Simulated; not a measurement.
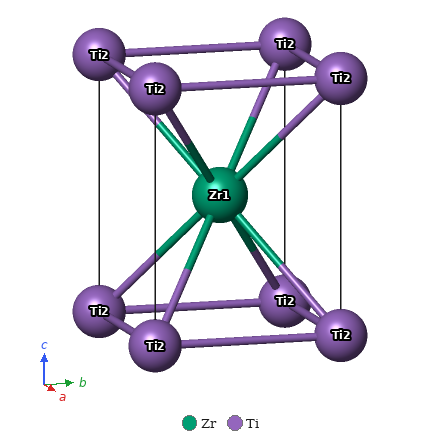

The system is ZrTi (P4/mmm, No. 123; 2 atoms in the cell); the picture shows the reference structure. 
- The energy is mapped over the lattice constants a and c of the conventional cell.
- The first coordinate is: lattice constant a (and b); the second: lattice constant c.
- Nothing is relaxed (symmetry fixes all fractional coordinates).
- Grid: 7 × 7 points.
- Points are written as (first, second).
- All energies are given in meV/atom relative to the lowest grid point.
- The calculation used an electronic-structure code, DFT LDA, scalar-relativistic, plane waves, PAW. Settings: cutoff 520 eV, k-mesh 14×14×12 in the order of the run's cell vectors, gaussian smearing 0.15 eV, no spin polarisation.

Its coordinates:

```xyz
2
Lattice="3.0324 0.0000 0.0000 0.0000 3.0324 0.0000 0.0000 0.0000 4.0882" Properties=species:S:1:pos:R:3 pbc="T T T"
Zr    1.5162    1.5162    2.0441
Ti    0.0000    0.0000    0.0000
```

The input of one point:

```yaml
crystal:
  lattice:
    - [3.0323579321, 0.0, 0.0]
    - [0.0, 3.0323579321, 0.0]
    - [0.0, 0.0, 4.0882417392]
  atoms:
    - { symbol: Zr, position: [0.5, 0.5, 0.5] }
    - { symbol: Ti, position: [0.0, 0.0, 0.0] }
basis:
  ecutwfc: 520.0
kpoints:
  mp_grid: { grid: [14, 14, 12] }
hamiltonian:
  xc: lda
  pseudopotentials: { kind: paw }
scf:
  occupations: { method: gaussian, width: 0.15 }
output:
  forces: true
  stress: true
  eigenvalues: true
  write_density: true
  write_potential: true
  elf: true
  volumetric_format: npy
```

Range: lattice constant a (and b) from 2.820 to 3.245 Å; lattice constant c from 3.598 to 4.579 Å.

> Predict the map.

The lowest grid point is at (3.032 Å, 4.088 Å). The energy also falls towards the edge at (3.245 Å, 3.598 Å) (7 meV/atom above the lowest), where a further well may lie outside the range. The highest grid point, (2.820 Å, 3.598 Å), lies 525 meV/atom above the lowest.

```csv
"lattice constant c ↓, lattice constant a (and b) →",2.820,2.891,2.962,3.032,3.103,3.174,3.245
4.579,45,32,49,92,159,247,352
4.415,57,21,18,43,94,167,260
4.252,92,31,6,11,45,102,181
4.088,153,66,16,0,14,54,116
3.925,244,127,51,11,3,22,66
3.761,369,219,113,45,12,7,29
3.598,525,339,199,100,39,9,7
```

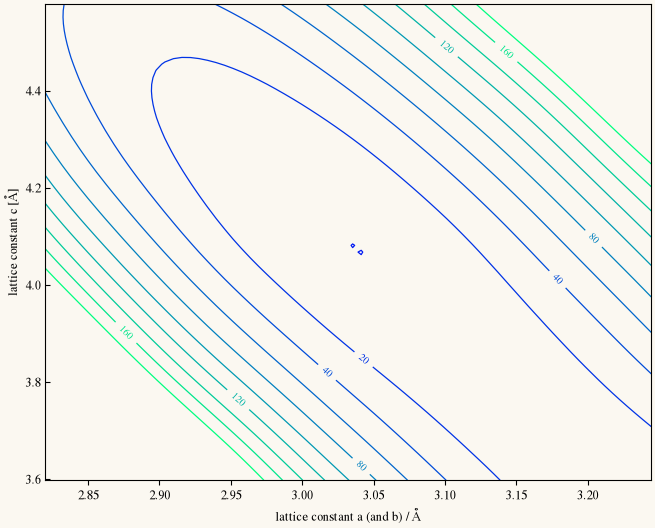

Drawn: contour lines labelled in meV/atom (none above 180). Between grid points the surface is interpolated.

Time for the 49 points that were run: 17 min on 1 thread of Arm Neoverse N1 (shared host).
